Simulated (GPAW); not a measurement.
# LuP (Fm-3m) in GPAW: band structure with MS2

Aim: the band structure of LuP with MS2.

All numbers are computed with GPAW 26.7.0; they aren't measurements. Logs are shortened: lines on timing, memory, paths and dates and some standing lists are left out, and cuts for length are marked. The log counts tension as positive stress, the text compression.

## Step 1: The structure

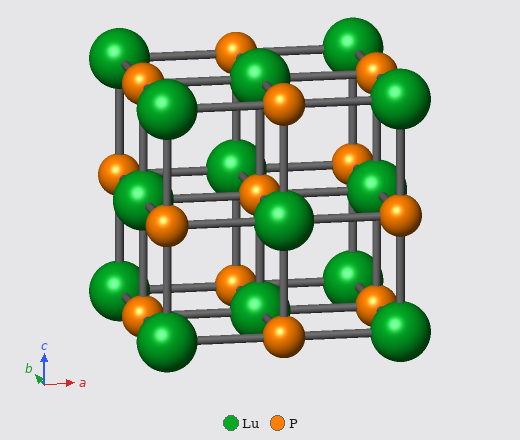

The structure, seen slightly off an axis (lutetium green, phosphorus orange).

The cell comes from a database or a generator and needn't be the stable form of this composition.

## Step 2: Band structure, MS2

Input file run.py:

```python
import spglib
from ase import Atoms
from ase.dft.bandgap import bandgap
from ase.io import read, write
from ase.units import GPa
from gpaw import GPAW, PW, setup_paths

setup_paths.insert(0, '.')

atoms = read('LuP.cif')
cell, positions, numbers = spglib.find_primitive(
    (atoms.cell[:], atoms.get_scaled_positions(), atoms.numbers), symprec=1e-4)
atoms = Atoms(numbers, cell=cell, scaled_positions=positions, pbc=True)

calc = GPAW(mode=PW(800),
            xc='MGGA_X_MS2+GGA_C_REGTPSS',
            kpts={'size': (8, 8, 8), 'gamma': False},
            occupations={'name': 'fermi-dirac', 'width': 0.05},
            setups={'Lu': 'jth', 'P': 'jth'},
            nbands=-14,
            maxiter=80,
            txt='gpaw.txt')
atoms.calc = calc
energy = atoms.get_potential_energy()
forces = atoms.get_forces()
stress = atoms.get_stress()
calc.write('gs.gpw')
write('result.traj', atoms)
print(f'Energy: {energy:.6f} eV')
print('Forces (eV/A):')
print(forces.round(4))
print('Stress (GPa):', (stress / GPa).round(3))
print('Fermi level:', round(calc.get_fermi_level(), 4), 'eV')
print(f'Gap: {bandgap(calc)[0]:.4f} eV, direct: {bandgap(calc, direct=True)[0]:.4f} eV')

path = atoms.cell.bandpath('GXWKGLUWLK,UX', npoints=60, eps=1e-4)
bs_calc = calc.fixed_density(kpts=path, symmetry='off', nbands=-24,
                             convergence={'bands': 'CBM+6.0', 'eigenstates': 1e-6}, txt='bands.txt')
bs = bs_calc.band_structure()
bs.write('bs.json')
print(f'Gap on the path: {bandgap(bs_calc)[0]:.4f} eV')
```

Input file LuP.cif:

```cif
data_LuP
_cell_length_a 5.52371497
_cell_length_b 5.52371497
_cell_length_c 5.52371497
_cell_angle_alpha 90.00000000
_cell_angle_beta 90.00000000
_cell_angle_gamma 90.00000000
_space_group_name_H-M_alt 'Fm-3m'
_space_group_name_Hall '-F 4 2 3'
_space_group_IT_number 225
loop_
_space_group_symop_operation_xyz
'x,y,z'
'-x,-y,-z'
'-y,x,z'
'y,-x,-z'
'-x,-y,z'
'x,y,-z'
'y,-x,z'
'-y,x,-z'
'x,-y,-z'
'-x,y,z'
'-y,-x,-z'
'y,x,z'
'-x,y,-z'
'x,-y,z'
'y,x,-z'
'-y,-x,z'
'z,x,y'
'-z,-x,-y'
'z,-y,x'
'-z,y,-x'
'z,-x,-y'
'-z,x,y'
'z,y,-x'
'-z,-y,x'
'-z,x,-y'
'z,-x,y'
'-z,-y,-x'
'z,y,x'
'-z,-x,y'
'z,x,-y'
'-z,y,x'
'z,-y,-x'
'y,z,x'
'-y,-z,-x'
'x,z,-y'
'-x,-z,y'
'-y,z,-x'
'y,-z,x'
'-x,z,y'
'x,-z,-y'
'-y,-z,x'
'y,z,-x'
'-x,-z,-y'
'x,z,y'
'y,-z,-x'
'-y,z,x'
'x,-z,y'
'-x,z,-y'
'x,y+1/2,z+1/2'
'-x,-y+1/2,-z+1/2'
'-y,x+1/2,z+1/2'
'y,-x+1/2,-z+1/2'
[... 63 lines left out ...]
'-z+1/2,y,-x+1/2'
'z+1/2,-x,-y+1/2'
'-z+1/2,x,y+1/2'
'z+1/2,y,-x+1/2'
'-z+1/2,-y,x+1/2'
'-z+1/2,x,-y+1/2'
'z+1/2,-x,y+1/2'
'-z+1/2,-y,-x+1/2'
'z+1/2,y,x+1/2'
'-z+1/2,-x,y+1/2'
'z+1/2,x,-y+1/2'
'-z+1/2,y,x+1/2'
'z+1/2,-y,-x+1/2'
'y+1/2,z,x+1/2'
'-y+1/2,-z,-x+1/2'
'x+1/2,z,-y+1/2'
'-x+1/2,-z,y+1/2'
'-y+1/2,z,-x+1/2'
'y+1/2,-z,x+1/2'
'-x+1/2,z,y+1/2'
'x+1/2,-z,-y+1/2'
'-y+1/2,-z,x+1/2'
'y+1/2,z,-x+1/2'
'-x+1/2,-z,-y+1/2'
'x+1/2,z,y+1/2'
'y+1/2,-z,-x+1/2'
'-y+1/2,z,x+1/2'
'x+1/2,-z,y+1/2'
'-x+1/2,z,-y+1/2'
'x+1/2,y+1/2,z'
'-x+1/2,-y+1/2,-z'
'-y+1/2,x+1/2,z'
'y+1/2,-x+1/2,-z'
'-x+1/2,-y+1/2,z'
'x+1/2,y+1/2,-z'
'y+1/2,-x+1/2,z'
'-y+1/2,x+1/2,-z'
'x+1/2,-y+1/2,-z'
'-x+1/2,y+1/2,z'
'-y+1/2,-x+1/2,-z'
'y+1/2,x+1/2,z'
'-x+1/2,y+1/2,-z'
'x+1/2,-y+1/2,z'
'y+1/2,x+1/2,-z'
'-y+1/2,-x+1/2,z'
'z+1/2,x+1/2,y'
'-z+1/2,-x+1/2,-y'
'z+1/2,-y+1/2,x'
'-z+1/2,y+1/2,-x'
'z+1/2,-x+1/2,-y'
'-z+1/2,x+1/2,y'
'z+1/2,y+1/2,-x'
'-z+1/2,-y+1/2,x'
'-z+1/2,x+1/2,-y'
'z+1/2,-x+1/2,y'
'-z+1/2,-y+1/2,-x'
'z+1/2,y+1/2,x'
'-z+1/2,-x+1/2,y'
'z+1/2,x+1/2,-y'
'-z+1/2,y+1/2,x'
'z+1/2,-y+1/2,-x'
'y+1/2,z+1/2,x'
'-y+1/2,-z+1/2,-x'
'x+1/2,z+1/2,-y'
'-x+1/2,-z+1/2,y'
'-y+1/2,z+1/2,-x'
'y+1/2,-z+1/2,x'
'-x+1/2,z+1/2,y'
'x+1/2,-z+1/2,-y'
'-y+1/2,-z+1/2,x'
'y+1/2,z+1/2,-x'
'-x+1/2,-z+1/2,-y'
'x+1/2,z+1/2,y'
'y+1/2,-z+1/2,-x'
'-y+1/2,z+1/2,x'
'x+1/2,-z+1/2,y'
'-x+1/2,z+1/2,-y'
loop_
_atom_site_label
_atom_site_type_symbol
_atom_site_symmetry_multiplicity
_atom_site_Wyckoff_symbol
_atom_site_fract_x
_atom_site_fract_y
_atom_site_fract_z
_atom_site_occupancy
Lu1 Lu 4 a 0.0000000000 0.0000000000 0.0000000000 1
P1 P 4 b 0.5000000000 0.0000000000 0.0000000000 1
```

Potentials or basis: JTH PAW 2.0, PBE, pw.

The run is started by

```bash
> OMP_NUM_THREADS=1 python run.py
```

gpaw.txt:

```text
__  _  _
 | _ |_)|_||  |
 |__||  | ||/\| - 26.7.0

Input parameters:
  mode=PW(ecut=800.0),
  kpts=MonkhorstPack(size=(8, 8, 8), gamma=False),
  maxiter=80,
  nbands=-14,
  occupations=Occupations(name='fermi-dirac', width=0.05),
  setups={'Lu': 'jth', 'P': 'jth'},
  xc=XC(name='MGGA_X_MS2+GGA_C_REGTPSS')

Diagonalizing LCAO Hamiltonian
Converting LCAO to pw mode

                P

       Lu

Atoms  # Å, Bohr magnetons
|   | symbol |        x |        y |        z |    initial magnetic moments |
|---|--------|----------|----------|----------|-----------------------------|
| 0 |     Lu | 0.000000 | 0.000000 | 0.000000 | ( 0.0000,  0.0000,  0.0000) |
| 1 |      P | 2.761857 | 2.761857 | 2.761857 | ( 0.0000,  0.0000,  0.0000) |

Unit cell  # Å
| periodic |        x |        y |        z |  lengths |    angles |
|----------|----------|----------|----------|----------|-----------|
|      yes | 0.000000 | 2.761857 | 2.761857 | 3.905856 | 60.000000 |
|      yes | 2.761857 | 0.000000 | 2.761857 | 3.905856 | 60.000000 |
|      yes | 2.761857 | 2.761857 | 0.000000 | 3.905856 | 60.000000 |

Number of symmetries: 48
Symmetry operations  # r_c * U_cc + t_c -> r_c
|    | kind |            matrix            |
|----|------|------------------------------|
|  0 |  σ   |  1, 0, 0,  1, 0,-1,  1,-1, 0 |
|  1 |  C2  |  1, 0, 0,  1,-1, 0,  1, 0,-1 |
|  2 |  E   |  1, 0, 0,  0, 1, 0,  0, 0, 1 |
|  3 |  σ   |  1, 0, 0,  0, 0, 1,  0, 1, 0 |
|  4 |  C4  |  1, 0,-1,  1, 0, 0,  1,-1, 0 |
|  5 |  S6  |  1, 0,-1,  1,-1, 0,  1, 0, 0 |
|  6 |  σ   |  1, 0,-1,  0, 1,-1,  0, 0,-1 |
|  7 |  C3  |  1, 0,-1,  0, 0,-1,  0, 1,-1 |
|  8 |  S6  |  1,-1, 0,  1, 0, 0,  1, 0,-1 |
|  9 |  C4  |  1,-1, 0,  1, 0,-1,  1, 0, 0 |
| 10 |  C3  |  1,-1, 0,  0,-1, 1,  0,-1, 0 |
| 11 |  σ   |  1,-1, 0,  0,-1, 0,  0,-1, 1 |
| 12 |  σ   |  0, 1, 0,  1, 0, 0,  0, 0, 1 |
| 13 |  C4  |  0, 1, 0,  0, 1,-1, -1, 1, 0 |
| 14 |  C3  |  0, 1, 0,  0, 0, 1,  1, 0, 0 |
| 15 |  S6  |  0, 1, 0, -1, 1, 0,  0, 1,-1 |
| 16 |  C2  |  0, 1,-1,  1, 0,-1,  0, 0,-1 |
| 17 |  σ   |  0, 1,-1,  0, 1, 0, -1, 1, 0 |
| 18 |  S4  |  0, 1,-1,  0, 0,-1,  1, 0,-1 |
| 19 |  C4  |  0, 1,-1, -1, 1, 0,  0, 1, 0 |
| 20 |  C3  |  0, 0, 1,  1, 0, 0,  0, 1, 0 |
| 21 |  σ   |  0, 0, 1,  0, 1, 0,  1, 0, 0 |
| 22 |  S6  |  0, 0, 1,  0,-1, 1, -1, 0, 1 |
| 23 |  C4  |  0, 0, 1, -1, 0, 1,  0,-1, 1 |
| 24 |  S4  |  0, 0,-1,  1, 0,-1,  0, 1,-1 |
| 25 |  C3  |  0, 0,-1,  0, 1,-1,  1, 0,-1 |
| 26 |  C2  |  0, 0,-1,  0,-1, 0, -1, 0, 0 |
| 27 |  S6  |  0, 0,-1, -1, 0, 0,  0,-1, 0 |
| 28 |  S4  |  0,-1, 1,  1,-1, 0,  0,-1, 0 |
| 29 |  C4  |  0,-1, 1,  0, 0, 1, -1, 0, 1 |
| 30 |  C2  |  0,-1, 1,  0,-1, 0,  1,-1, 0 |
| 31 |  σ   |  0,-1, 1, -1, 0, 1,  0, 0, 1 |
| 32 |  C3  |  0,-1, 0,  1,-1, 0,  0,-1, 1 |
| 33 |  S6  |  0,-1, 0,  0, 0,-1, -1, 0, 0 |
| 34 |  S4  |  0,-1, 0,  0,-1, 1,  1,-1, 0 |
| 35 |  C2  |  0,-1, 0, -1, 0, 0,  0, 0,-1 |
| 36 |  C2  | -1, 1, 0,  0, 1, 0,  0, 1,-1 |
| 37 |  S6  | -1, 1, 0,  0, 1,-1,  0, 1, 0 |
| 38 |  S4  | -1, 1, 0, -1, 0, 1, -1, 0, 0 |
| 39 |  C3  | -1, 1, 0, -1, 0, 0, -1, 0, 1 |
| 40 |  S6  | -1, 0, 1,  0, 0, 1,  0,-1, 1 |
| 41 |  C2  | -1, 0, 1,  0,-1, 1,  0, 0, 1 |
| 42 |  C3  | -1, 0, 1, -1, 1, 0, -1, 0, 0 |
| 43 |  S4  | -1, 0, 1, -1, 0, 0, -1, 1, 0 |
| 44 |  C2  | -1, 0, 0,  0, 0,-1,  0,-1, 0 |
| 45 |  i   | -1, 0, 0,  0,-1, 0,  0, 0,-1 |
| 46 |  σ   | -1, 0, 0, -1, 1, 0, -1, 0, 1 |
| 47 |  C2  | -1, 0, 0, -1, 0, 1, -1, 1, 0 |

BZ-sampling:
  Number of BZ points: 512
  Number of IBZ points: 60

  Your k-points are not as symmetric as your crystal!

  Monkhorst-Pack size: [8, 8, 8]
  Monkhorst-Pack shift: [0, 0, 0]

K-points  # in reciprocal-cell coordinates
|     |                                coordinates |     weight |
|-----|--------------------------------------------|------------|
|   0 | (  0.06250000,   0.06250000,  -0.06250000) | 0.01171875 |
|   1 | (  0.06250000,   0.06250000,   0.06250000) | 0.00390625 |
|   2 | (  0.18750000,  -0.06250000,  -0.06250000) | 0.01171875 |
|   3 | (  0.18750000,   0.06250000,  -0.18750000) | 0.02343750 |
|   4 | (  0.18750000,   0.06250000,  -0.06250000) | 0.02343750 |
|   5 | (  0.18750000,   0.06250000,   0.06250000) | 0.01171875 |
|   6 | (  0.18750000,   0.18750000,  -0.18750000) | 0.01171875 |
|   7 | (  0.18750000,   0.18750000,  -0.06250000) | 0.01171875 |
|   8 | (  0.18750000,   0.18750000,   0.06250000) | 0.01171875 |
|   9 | (  0.18750000,   0.18750000,   0.18750000) | 0.00390625 |
| ... |                                            |            |
|  59 | (  0.43750000,   0.43750000,   0.43750000) | 0.00390625 |

Plane wave coefficients: 2184
Cutoff: 800.0 eV

Spin-components: 1 (collinear spins)
Bands:           29
Projectors:      12
Spin-degeneracy: 2
Datatype:        complex128

Density:
  Valence electrons: 30.0
  Components: 1
  Grid points: [27 27 27]
  Charge: 0.0  # |e|

Potential:
  Grid points: [27 27 27]

species:
  Lu:
    name:    Lutetium
    Z:       71.0
    valence: 25
    core:    46
    charge:  0.0  # [|e|]
    compensation charges:
      type: sinc
      rc: 1.22  # [Å]
      lmax: 2
    cutoffs:
      filter: 1.33  # [Å]
      core: 1.59  # [Å]
    projectors
    | kind |    occ | energy [eV] | rcut [Å] |
    |------|--------|-------------|----------|
    |   5s |  2.000 |     -61.059 |    0.785 |
    |   6s |  2.000 |      -4.659 |    0.785 |
    |   5p |  6.000 |     -31.662 |    1.327 |
    |    p |        |      47.620 |    1.327 |
    |   5d |  1.000 |      -1.750 |    1.327 |
    |    d |        |      20.409 |    1.327 |
    |   4f | 14.000 |      -9.624 |    1.111 |
    |    f |        |      57.144 |    1.111 |

    Using partial waves for Lu as LCAO basis

  P:
    name:    Phosphorus
    Z:       15.0
    valence: 5
    core:    10
    charge:  0.0  # [|e|]
    compensation charges:
      type: sinc
      rc: 0.85  # [Å]
      lmax: 2
    cutoffs:
      filter: 0.85  # [Å]
      core: 1.86  # [Å]
    projectors
    | kind |    occ | energy [eV] | rcut [Å] |
    |------|--------|-------------|----------|
    |   3s |  2.000 |     -13.969 |    0.851 |
    |    s |        |      40.817 |    0.851 |
    |   3p |  3.000 |      -5.507 |    0.851 |
    |    p |        |      40.817 |    0.851 |

    Using partial waves for P as LCAO basis

Reference energy: -405592.419809  # eV

eigensolver:
  PPCG
  Converge bands: occupied
  niter=2

density mixing:
  MSR1-Mixer
  Pratt-step length: 0.05
  Maximum mixing coefficient: 0.75
  Old densities: 10
  SVD Regularization: 0.005
  Good broyden scale: 1.0
  Trust region scale: 1.0
  Backstep threshold: 4.0
  History deletion threshold: 6.0
  Fourier metric: weight=20.0, sigma=0.015

occupation numbers:
  Fermi-Dirac:
    width: 0.0500  # eV

poisson solver:
  ecut: 6400.0  # eV

xc functional:
  name: MGGA_X_MS2+GGA_C_REGTPSS with 2 nearest neighbor stencil

convergence criteria:
- Maximum [total energy] change in last 3 cyles: 0.0005 eV / valence electron
- Maximum integral of absolute [dens]ity change: 0.0001 electrons / valence electron
- Maximum integral of absolute [eigenst]ate change: 4e-08 eV^2 / valence electron
maximum number of iterations: 80

SCF iterations
|iter     | |      energy | eigst |  dens |
|---------|-|-------------|-------|-------|
|iter:   1| | -277.336405 | +1.63 |       |
|iter:   2| | -176.668224 | +0.35 | -0.11 |
|iter:   3| |   -9.920405 | +0.60 | -0.20 |
|iter:   4| |    6.131728 | -0.23 | -0.63 |
|iter:   5| |    8.611614 | -0.78 | -1.02 |
|iter:   6| |    8.491127 | -1.72 | -1.32 |
|iter:   7| |    8.249630 | -1.43 | -1.66 |
|iter:   8| |    8.421257 | -1.86 | -1.89 |
|iter:   9| |    8.430636 | -3.79 | -2.30 |
|iter:  10| |    8.430619c| -3.82 | -2.82 |
|iter:  11| |    8.430586c| -4.99 | -3.19 |
|iter:  12| |    8.430623c| -5.28 | -3.62 |
|iter:  13| |    8.430623c| -7.26 | -4.51c|
|iter:  14| |    8.430624c| -7.49c| -4.81c|

Converged in 14 steps
Energy contributions relative to reference atoms: (reference = -405592.419809)

Energy contributions:
  Kinetic:           0.029123
  Coulomb:          -0.504434
  Zero:             -0.083025
  External:          0.000000
  Xc:                8.990151
  Entropy:          -0.002384
  Spinorbit:         0.000000
  ----------------------------
  Free energy:       8.429432
  Extrapolated:      8.430624

dipole moment: (-31.588741, -31.588741, -31.588741)  # |e|*Ang

Fermi level: 6.018
Eigenvalues  # (at kpt = [0.062, 0.062, -0.062])
| band index |      eig [eV] | occ [0-2] |
|------------|---------------|-----------|
|          0 |       -49.781 |     2.000 |
|        ... |               |           |
|          7 |         1.574 |     2.000 |
|          8 |         1.626 |     2.000 |
|          9 |         1.674 |     2.000 |
|         10 |         1.676 |     2.000 |
|         11 |         1.679 |     2.000 |
|         12 |         5.170 |     2.000 |
[... 8 lines left out ...]
|         21 |        16.094 |     0.000 |
|         22 |        19.254 |     0.000 |
|        ... |               |           |
|         28 |        25.774 |     0.000 |

No gap
No difference between direct/indirect transitions

Forces  # eV/Ang
|        x |        y |        z |
|----------|----------|----------|
| -0.00000 | -0.00000 | -0.00000 |  # Lu   0
|  0.00000 |  0.00000 |  0.00000 |  # P    1

Stress tensor  # eV/Ang^3
|        x |         y |         z |
|----------|-----------|-----------|
| 0.013018 |  0.000000 |  0.000000 |
| 0.000000 |  0.013018 | -0.000000 |
| 0.000000 | -0.000000 |  0.013018 |

# Writing to gs.gpw (mode='')
```

It took 10 min on 1 thread of Arm Neoverse V1, shared host; peak memory 1.1 GiB.

Results:

```yaml
Free_energy: 8.4294 eV
Pressure: -2.1 GPa
Band_gap_along_the_path: none (metal or under the smearing width)
```

Levels at the corners of the path, in eV from the Fermi level:
```
point  band 11  band 12  band 13  band 14  band 15  band 16  band 17  band 18  band 19  band 20
    Γ    -4.34    -4.34     0.58     0.58     0.58     1.72     1.72     1.72     2.64     2.64
    X    -4.36    -4.36    -3.40    -0.91    -0.91    -0.47     3.54     3.92     5.80     5.80
    W    -4.36    -4.34    -2.89    -2.89    -2.75     3.40     3.40     3.83     5.82     6.13
    K    -4.36    -4.35    -3.24    -3.18    -1.66     1.57     4.80     5.13     5.49     5.76
    Γ    -4.34    -4.34     0.58     0.58     0.58     1.72     1.72     1.72     2.64     2.64
    L    -4.35    -4.34    -4.33    -2.28    -2.28     4.42     4.86     4.86     4.94     7.68
    U    -4.36    -4.35    -3.24    -3.18    -1.66     1.57     4.80     5.13     5.49     5.76
    W    -4.36    -4.34    -2.89    -2.89    -2.75     3.40     3.40     3.83     5.82     6.13
    L    -4.35    -4.34    -4.33    -2.28    -2.28     4.42     4.86     4.86     4.94     7.68
    K    -4.36    -4.35    -3.24    -3.18    -1.66     1.57     4.80     5.13     5.49     5.76
    U    -4.36    -4.35    -3.24    -3.18    -1.66     1.57     4.80     5.13     5.49     5.76
    X    -4.36    -4.36    -3.40    -0.91    -0.91    -0.47     3.54     3.92     5.80     5.80
```

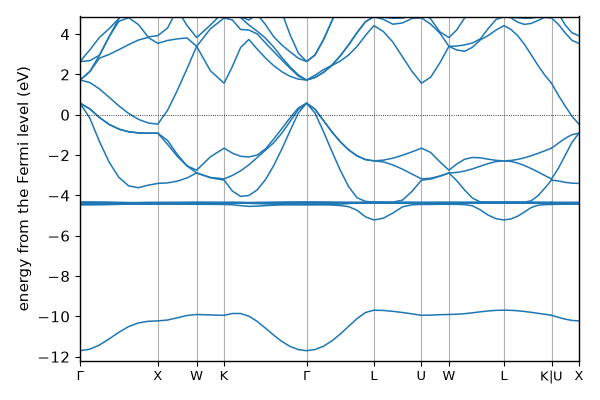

Bands along the path. Deeper bands lie below the picture.

Caveat: one-centre terms of the f shell are cut off; the program truncates these outside data sets; the PAW data sets were made with another functional, which shifts forces and pressure a little; spin-orbit coupling is left out, which moves the levels of the heavy elements.

## Step 3: The reference run

An earlier run on the cell as given: functional PBE; potentials or basis GPAW PAW data sets (gpaw-data 1.2.1); cutoff 800 eV; basis pw; k mesh 8 × 8 × 8; occupations fermi-dirac, width 0.05 eV; no spin polarisation.

- Pressure: 0.2 GPa
- Band gap on the k mesh: none (metal or under the smearing width)
